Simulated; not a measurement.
**Single-point calculation, with input and output: GaAs**

The run: single-point calculation of GaAs (slab, 6 atoms in the cell). Method and program: DFT PBE, scalar-relativistic, plane waves, PAW, no spin polarisation.

The structure derives from an entry of the Crystallography Open Database. It belongs to a series of runs on one base structure; here: the substrate alone at its places in the stack. Figures and captions count atoms from 1; the log counts them from 0 in places.

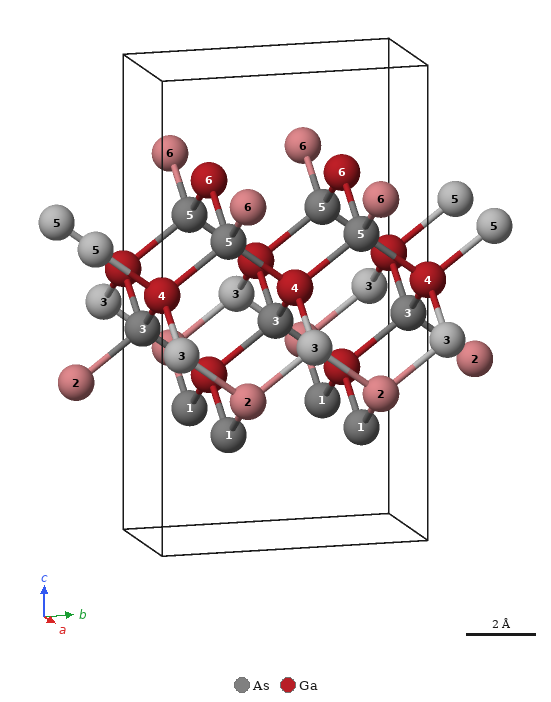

**Figure 1.** The input geometry (ball-and-stick view of the 1 × 2 repeat of the cell, with the vacuum cut short, seen slightly off an axis; neighbours outside the cell are drawn fainter; atoms are numbered from 1 in the order of the input).

### The input
```yaml
crystal:
  lattice:
    - [4.0626003623, 0.0, 0.0]
    - [0.0, 4.0626003623, 0.0]
    - [0.0, 0.0, 30.5765858717]
  atoms:
    - { symbol: As, position: [0.0, 0.5, 0.2498614905] }
    - { symbol: Ga, position: [0.5, 0.5, 0.2958836672] }
    - { symbol: As, position: [0.5, 0.0, 0.34485238] }
    - { symbol: Ga, position: [0.0, 0.0, 0.390531338] }
    - { symbol: As, position: [0.0, 0.5, 0.4393419192] }
    - { symbol: Ga, position: [0.5, 0.5, 0.4862267976] }
basis:
  ecutwfc: 420
kpoints:
  mp_grid: { grid: [9, 9, 1] }
hamiltonian:
  xc: pbe
scf:
  occupations: { method: gaussian, width: 0.1 }
output:
  forces: true
  stress: true
  eigenvalues: true
  write_density: true
  write_potential: true
  elf: true
  volumetric_format: npy
efield:
  axis: 3
  dipole_correction: true
  ramp_width: 0.04
```

Command:
```bash
dft run input.yaml --threads 4 --pin off --max-ram 10240MiB --backend cpu --events-out ev --progress --plain --runs-dir out
```

### Log
```
Engine: dft, x86_64-unknown-linux-gnu
Pseudopotentials: kind: paw
Pseudopotential: As, paw, valence charge 15, recommended cutoff 420 eV (normal), As.paw
Pseudopotential: Ga, paw, valence charge 13, recommended cutoff 420 eV (normal), Ga.paw
Functional definition: PBE
  parameter kappa = 0.804
  parameter beta = 0.06672455060314922
  exchange = pbe_x(kappa = kappa, mu = beta*pi^2/3)
  correlation = pbe_c(beta = beta)
Crystal: 6 atoms, lattice volume = 504.658 Å³
Basis set: ecut = 420 eV, 9887 PW (Γ), exchange–correlation on 60×60×432 points (8 copies of the dense FFT grid, shifted against one another)
Bands: 51, of which v1, the nominal top of the filled ones, is band 42 counted from 1 (41 counted from 0)
Symmetry: 4 space group operations
Space group: Pmm2 (ITA 25), of the structure as read, at distance tolerance 8.0e-5 Å
k-points: 25 of 81
Non-local potential: As, projectors of the file, l = 0: 2, l = 1: 2, l = 2: 3, l = 3: 1
Non-local potential: Ga, projectors of the file, l = 0: 2, l = 1: 2, l = 2: 3, l = 3: 1
PAW form: soft (Blöchl's): semilocal exchange-correlation on the pseudo side does not see the compensation charge
PAW one-centre angular grid: As, 590 points (default); XC on 64 Gauss nodes
PAW one-centre angular grid: Ga, 590 points (default); XC on 64 Gauss nodes
Initial density: superposition of atomic densities (neutral atoms: chi_scale 0, normalization atom), corrected by the library's trained network
Initial wavefunctions: pseudopotential atomic-orbital guess
Functional: x = pbe(κ = 0.804, μ = 0.2195149727645171), c = pbe(β = 0.06672455060314922)
SCF iter   1: F=—  HF=-25916.607405 eV  |F-HF|=—  |Δ(HF+E_count)|=         —  Δρ=2.14e-3  dr2=4.90e-1  ethr=1.77e-3  p=0.103 e·Å  D=3.68e-2 V/Å  ΔV_dip=-1.12 eV  dr2_dipole=1.49e-1  V_vac-E_F(+/−)=4.49/5.62 eV  ⟨swp⟩=7.6  Hψ=5024  notcnv=0  defer=5
efield: sawtooth ramp at fractional position 0.8480 (placed from the atoms, in the widest stretch of the axis that holds none; the zero of the levels goes with the place), width 0.0400; the density the first Hamiltonian is built on has a dipole p = 0.103 e·Å; the dipole correction subtracts the counter field D = 3.68e-2 V/Å, which shifts the + side's vacuum level by -1.12 eV against the − side's; the planar-averaged density in the ramp window peaks in size at 3.3e-6 e/Å³
preconditioner: auto → LDOS  [metal: Δε(μ)=0.043 eV  Ē_g=13.655 eV  σ=0.100 eV  W_gap=0.24  n_scr=70 (ndim 8)  ℏωp=12.1 eV  f_vac=0.662  D(μ)=3.17/eV (n_scr^D=10)  β→1.0]
SCF iter   2: F=—  HF=-25916.584974 eV  |F-HF|=—  |Δ(HF+E_count)|=   2.24e-2  Δρ=1.22e-3  dr2=2.14e-2  ethr=5.83e-4  p=0.115 e·Å  D=4.12e-2 V/Å  ΔV_dip=-1.26 eV  dr2_dipole=3.09e-3  V_vac-E_F(+/−)=4.46/5.72 eV  ⟨swp⟩=2.2  Hψ=1604  notcnv=0  defer=85
SCF iter   3: F=—  HF=-25916.583879 eV  |F-HF|=—  |Δ(HF+E_count)|=   1.09e-3  Δρ=7.73e-4  dr2=4.67e-3  ethr=2.55e-5  p=0.115 e·Å  D=4.13e-2 V/Å  ΔV_dip=-1.26 eV  dr2_dipole=1.91e-4  V_vac-E_F(+/−)=4.45/5.72 eV  ⟨swp⟩=2.0  Hψ=1964  notcnv=0  defer=85
SCF iter   4: F=—  HF=-25916.581657 eV  |F-HF|=—  |Δ(HF+E_count)|=   2.22e-3  Δρ=2.14e-4  dr2=5.95e-4  ethr=5.56e-6  p=0.116 e·Å  D=4.14e-2 V/Å  ΔV_dip=-1.27 eV  dr2_dipole=6.41e-5  V_vac-E_F(+/−)=4.45/5.71 eV  ⟨swp⟩=2.0  Hψ=1862  notcnv=0  defer=85
SCF iter   5: F=—  HF=-25916.581702 eV  |F-HF|=—  |Δ(HF+E_count)|=   4.51e-5  Δρ=1.10e-4  dr2=1.85e-4  ethr=7.08e-7  p=0.117 e·Å  D=4.18e-2 V/Å  ΔV_dip=-1.28 eV  dr2_dipole=2.56e-5  V_vac-E_F(+/−)=4.44/5.72 eV  ⟨swp⟩=2.0  Hψ=1614  notcnv=0  defer=85
SCF iter   6: F=—  HF=-25916.581692 eV  |F-HF|=—  |Δ(HF+E_count)|=   1.07e-5  Δρ=5.47e-5  dr2=7.32e-5  ethr=2.20e-7  p=0.117 e·Å  D=4.20e-2 V/Å  ΔV_dip=-1.28 eV  dr2_dipole=1.37e-5  V_vac-E_F(+/−)=4.43/5.72 eV  ⟨swp⟩=2.0  Hψ=1589  notcnv=0  defer=85
SCF iter   7: F=—  HF=-25916.581778 eV  |F-HF|=—  |Δ(HF+E_count)|=   8.62e-5  Δρ=2.46e-5  dr2=1.14e-5  ethr=8.71e-8  p=0.117 e·Å  D=4.20e-2 V/Å  ΔV_dip=-1.29 eV  dr2_dipole=1.39e-6  V_vac-E_F(+/−)=4.43/5.72 eV  ⟨swp⟩=2.2  Hψ=1502  notcnv=0  defer=85
SCF iter   8: F=—  HF=-25916.581777 eV  |F-HF|=—  |Δ(HF+E_count)|=   7.26e-7  Δρ=1.33e-5  dr2=3.47e-6  ethr=1.36e-8  p=0.117 e·Å  D=4.20e-2 V/Å  ΔV_dip=-1.29 eV  dr2_dipole=7.73e-7  V_vac-E_F(+/−)=4.43/5.72 eV  ⟨swp⟩=2.0  Hψ=1862  notcnv=0  defer=85
SCF iter   9: F=—  HF=-25916.581776 eV  |F-HF|=—  |Δ(HF+E_count)|=   5.54e-7  Δρ=3.85e-6  dr2=3.30e-7  ethr=4.14e-9  p=0.117 e·Å  D=4.20e-2 V/Å  ΔV_dip=-1.29 eV  dr2_dipole=3.91e-8  V_vac-E_F(+/−)=4.43/5.72 eV  ⟨swp⟩=2.0  Hψ=1840  notcnv=0  defer=85
SCF iter  10: F=-25916.581777 eV  HF=-25916.581777 eV  |F-HF|=1.11e-8  |Δ(HF+E_count)|=   1.17e-7  Δρ=1.64e-6  dr2=4.99e-8  ethr=1.19e-10  p=0.117 e·Å  D=4.20e-2 V/Å  ΔV_dip=-1.28 eV  dr2_dipole=4.45e-10  V_vac-E_F(+/−)=4.43/5.72 eV  ⟨swp⟩=18.4  Hψ=9299  notcnv=0
SCF 1 converged in 10 iterations: F = -25916.581777 eV  dr2 = 4.99e-8
  greatest PAW one-centre occupation: 0.999 electrons in one spin orbital (limit 2), on the As atom at site 0 (counted from 0), in its partial waves of l = 2
```

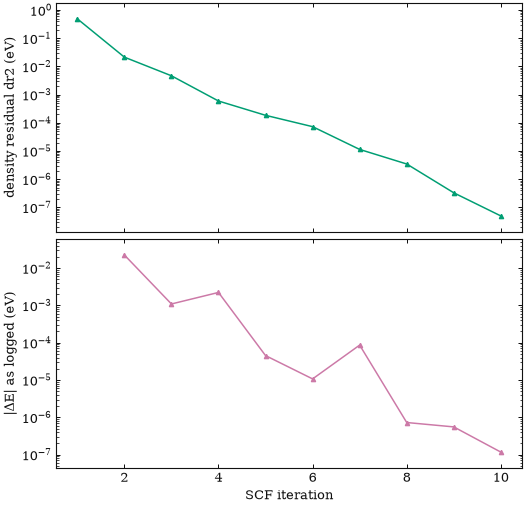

**Figure 2.** Convergence of the self-consistent field: density residual dr2 and size of the energy change against the SCF iteration. The residual falls at every step.

```
WARN: The output density's exchange-correlation potential varies sharply where the density is thin. Do not read a vacuum level from v_tot or v_xc, or from such a field of the output density. On a cell that repeats whose density bears no net charge and no dipole along the vacuum's axis use v_es (v_loc + v_h of the components); under efield.dipole_correction with no amplitude use v_es + v_field, which holds any external_charges[].barrier, or the levels of the report's work_function block, which leave it out; under a non-zero efield.amplitude the vacuum is tilted and has no level; on a cell that repeats and bears such a dipole with no correction it is tilted too, and efield.dipole_correction with no amplitude gives each side of its ramp a level where efield: is served; in a cell that repeats whose density bears a net charge (total_charge, or a fill off its count) it is curved and has none; of a slab under crystal.periodic whose density bears no net charge use v_es, which has a level on each side, short of where the two are joined; of another it falls or rises all the way out and has none; of a slab beside external_charges read slab_vacuum_level instead, which it has where they leave it neutral. The grid or the basis barely resolves most such structure, and the values can differ between equally converged runs; as a rule a tighter scf.convergence.dr2_threshold does not remove it. Where the density itself ripples (under the LDA too) a higher basis.ecutwfc lessens it. The files hold the spikes' plane waves up to the density's cutoff. Files: v_tot_of_output_density and the like, and their columns of v_z.tsv (output.write_potential); v_xc_of_output_density and the like, and their columns of v_comp_z.tsv (output.write_potential_components). Measured: with its Gaussian average of σ = 0.25 Å subtracted twice, the exchange-correlation potential is over 0.1 eV at 12 of the grid points where the equally averaged density (valence and model cores) is under 1e-3 e/Å³, and 0.200 eV at the most among them, at an averaged density of 1.0e-3 e/Å³. The input density's (outcome.potential() and, of a run that writes arrays, v_tot and v_xc) is over 0.1 eV, so measured, at 19 points of its own thin density, 0.199 eV at the most. See output.write_potential in the manual, Limitations
SCF converged after 10 iterations
Free energy (F): -25916.581777 eV
Harris-Foulkes:  -25916.581777 eV  (|F-HF|=1.11e-8)
Internal energy: -25916.566320 eV  (E = F + TS)
E sigma→0 (E₀):  -25916.574048 eV
Entropy (-TS):   -0.015456 eV (-2.576 meV/atom)
Fermi energy:    -1.522667 eV
Dipole field:    D = 0.041993 V/Å  (p = 0.117114 e·Å, saw-weighted, corrected)
Work function:   Φ+ = 4.4310 eV   Φ− = 5.7150 eV
Levels:          The Fermi level and band energies are counted from a zero that moves with the ramp; work functions are not
--- Per-component energies (eV) ---
  E_band       = -1727.405883
  E_kinetic    = 649.569721
  E_local      = -113616.672924  (includes V_loc(G=0)·N_el)
  E_nonlocal   = -742.329844
  E_hartree    = 56457.532036
  E_xc         = -441.368166
  E_vxc        = -406.234438  (∫ρ·V_xc dr)
  E_paw        = -11465.775693  (= ΣΔE_a)
  E_vpaw       = -527.053786  (= ΣTr[D̂ρ^β])
  E_aug_tail   = -0.000337  (compensation charges beyond the density's cutoff)
  E_efield     = 0.002459  (sawtooth field / dipole correction)
  E_vefield    = 0.211035  (∫n·V_field dr)
  E_ewald      = 43242.476428
  E_smearing   = -0.015456  (= −TS)
  E_closure    = -0.000000  (closes the sum)
  Σ components = -25916.581777   (vs F -25916.581777, Δ=0.00e0)
--- Forces (eV/Å), atoms counted from 1 ---
  atom   1  As     0.00000000     0.00000000     0.11041494
  atom   2  Ga     0.00000000     0.00000000    -0.15984911
  atom   3  As     0.00000000     0.00000000     0.08287313
  atom   4  Ga     0.00000000     0.00000000    -0.05394172
  atom   5  As     0.00000000     0.00000000    -0.23220141
  atom   6  Ga     0.00000000     0.00000000     0.25269085
  max |Σ_I F_I| component: 1.33e-5 eV/Å
--- Stress (GPa, compression-positive) ---
       -0.010740       0.000000       0.000000
        0.000000      -0.467042       0.000000
        0.000000       0.000000       0.084091
  P = ⅓ Tr σ = -0.1312 GPa (-1.312 kbar)
--- Band table (eV; the first three rows and the last of 25) ---
  k-point 0: bands = ["-36.8050", "-36.8011", "-36.7844", "-36.7376", "-36.7300", "-36.6089", "-36.6047", "-36.5907", "-36.5816", "-36.5795", "-36.3742", "-36.3415", "-36.3234", "-36.2262", "-36.2196", "-16.3514", "-16.2969", "-16.2675", "-16.2472", "-16.2407", "-16.2373", "-16.2116", "-16.2034", "-16.1814", "-16.1801", "-15.7365", "-15.7044", "-15.6585", "-15.6425", "-15.6054", "-13.5349", "-12.6116", "-11.3798", "-7.4916", "-5.5420", "-3.6687", "-3.5435", "-3.2682", "-2.7392", "-2.4626", "-1.7242", "-1.1193", "-0.5034", "0.1776", "0.4290", "0.8896", "1.0270", "1.7840", "2.1236", "2.7862", "3.0017"]
  k-point 1: bands = ["-36.8049", "-36.8011", "-36.7843", "-36.7375", "-36.7300", "-36.6089", "-36.6047", "-36.5908", "-36.5815", "-36.5795", "-36.3741", "-36.3415", "-36.3234", "-36.2262", "-36.2196", "-16.3518", "-16.2946", "-16.2680", "-16.2497", "-16.2416", "-16.2364", "-16.2109", "-16.2041", "-16.1813", "-16.1804", "-15.7375", "-15.7053", "-15.6583", "-15.6420", "-15.6062", "-13.4543", "-12.5560", "-11.3732", "-7.4422", "-5.6892", "-3.9299", "-3.7581", "-3.6004", "-2.7019", "-2.2605", "-1.7345", "-1.3957", "-0.6515", "0.3232", "0.5850", "0.9758", "1.3658", "1.8833", "2.2684", "2.8805", "3.0680"]
  k-point 2: bands = ["-36.8048", "-36.8012", "-36.7843", "-36.7373", "-36.7301", "-36.6089", "-36.6047", "-36.5908", "-36.5812", "-36.5796", "-36.3739", "-36.3416", "-36.3235", "-36.2262", "-36.2196", "-16.3533", "-16.2890", "-16.2690", "-16.2553", "-16.2434", "-16.2346", "-16.2091", "-16.2062", "-16.1812", "-16.1810", "-15.7431", "-15.7038", "-15.6579", "-15.6409", "-15.6084", "-13.2243", "-12.4108", "-11.3733", "-7.3349", "-6.1281", "-4.9161", "-4.0419", "-3.4059", "-2.6089", "-2.1195", "-1.9392", "-1.7765", "-1.0094", "0.1155", "0.6124", "1.0153", "1.5705", "2.7285", "3.1388", "3.2485", "3.4254"]
  k-point 24: bands = ["-36.8043", "-36.8014", "-36.7847", "-36.7359", "-36.7305", "-36.6093", "-36.6038", "-36.5910", "-36.5803", "-36.5800", "-36.3730", "-36.3419", "-36.3236", "-36.2265", "-36.2188", "-16.3455", "-16.2932", "-16.2912", "-16.2598", "-16.2546", "-16.2271", "-16.2173", "-16.1972", "-16.1877", "-16.1549", "-15.7471", "-15.7071", "-15.6686", "-15.6226", "-15.6078", "-11.7755", "-11.5387", "-10.6901", "-7.9622", "-7.4301", "-7.2846", "-4.6026", "-4.4322", "-4.0741", "-3.8312", "-2.3526", "-2.2038", "-1.7654", "-1.0657", "1.1223", "1.3006", "1.9127", "1.9530", "3.5940", "3.9542", "4.4149"]
```

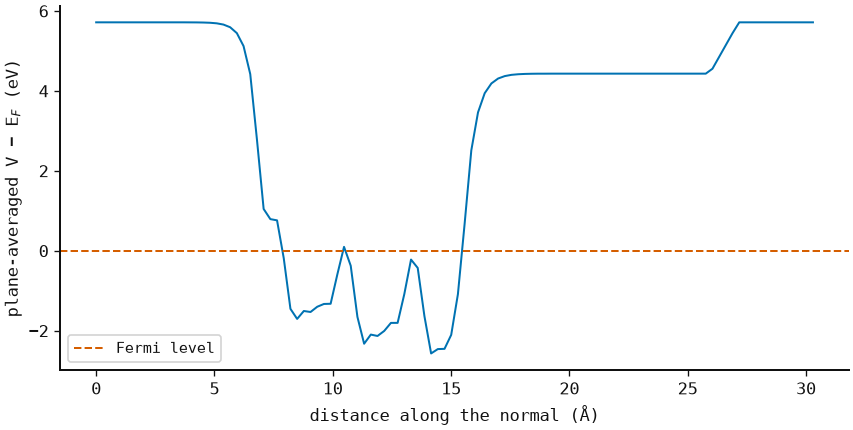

**Figure 3.** Plane average of the electrostatic potential energy of an electron across the cell, from the Fermi level. The vacuum level lies 4.43 eV above the Fermi level on the upper side and 5.71 eV on the lower.

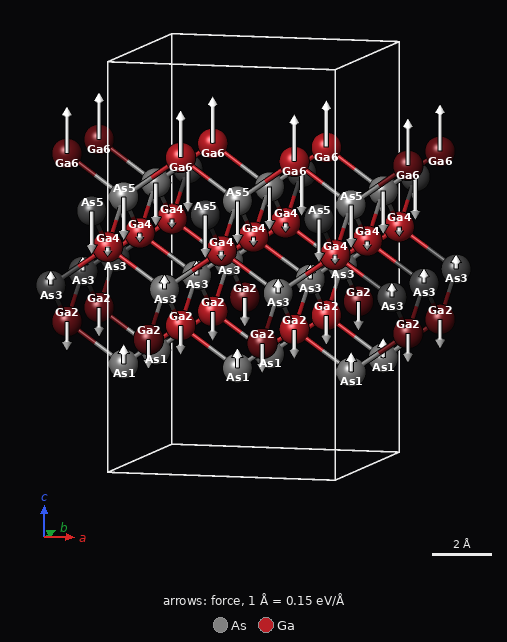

**Figure 4.** Forces on the atoms as white arrows (ball-and-stick view of the 2 × 2 repeat of the cell, with the vacuum cut short, seen slightly off an axis; neighbours outside the cell are drawn fainter; atoms are numbered from 1 in the order of the input). The largest act on Ga6 (0.25 eV/Å); As5 (0.23 eV/Å); Ga2 (0.16 eV/Å); As1 (0.11 eV/Å), among others. The geometry is not a stationary point of this energy.

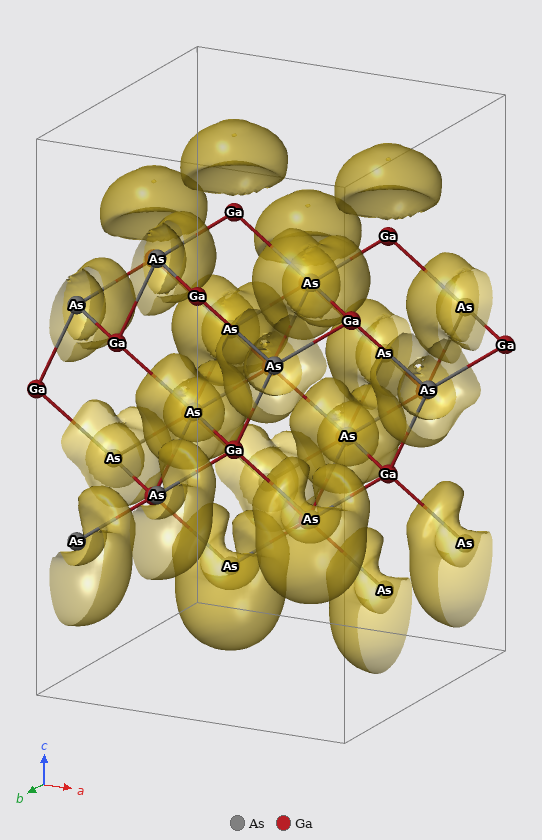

**Figure 5.** Isosurface of the ELF at 0.6 (yellow), seen at an oblique angle. Only the valence region is drawn (cores and ρ < 0.01 e/Å³ removed). Sticks mark near contacts. Counts are for one cell; the picture repeats the cell along the surface. Ga–As (2.52 Å): the ELF peaks at about 0.75 between the atoms, which marks localised, shared-pair bonding. The fields are those of the smooth PAW valence density.

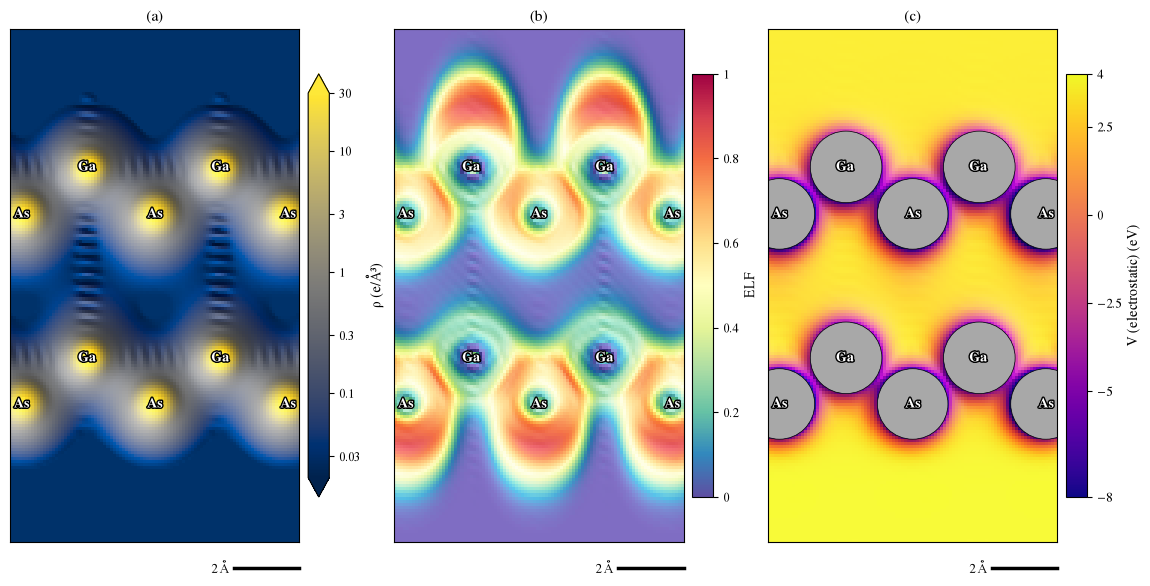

**Figure 6.** (a) valence pseudo-density; (b) ELF; (c) electrostatic potential (local pseudopotential plus Hartree) felt by an electron on the (010) plane of the calculation cell, a cut from vacuum to vacuum. Grey discs, where drawn, cover atomic cores. The section cuts through As and Ga sites. Ga–As (2.47 Å): ρ at the midpoint is about 0.48 e/Å³; the ELF peaks at about 0.75 between the atoms (a shared electron pair). The density dies away to nearly zero in the vacuum.

### Results in brief

- outcome: converged
- electrons treated: 84
- free energy: −25916.5818 eV
- work function, top face: 4.43 eV
- work function, bottom face: 5.71 eV
- Fermi energy: −1.523 eV
- gap on the k-point mesh: none (metallic)
- work function (upper face): 4.43 eV
- largest force (length of the vector): 0.253 eV/Å
- hardware: 4 threads of Intel Xeon @ 2.50GHz (Skylake/Cascade Lake), 189 GiB of memory available, shared host
- wall time: 46 s (CPU time 2.7 min)
- peak memory: 1.1 GiB

Warnings of the run: the exchange-correlation potential is rough where the density is thin.
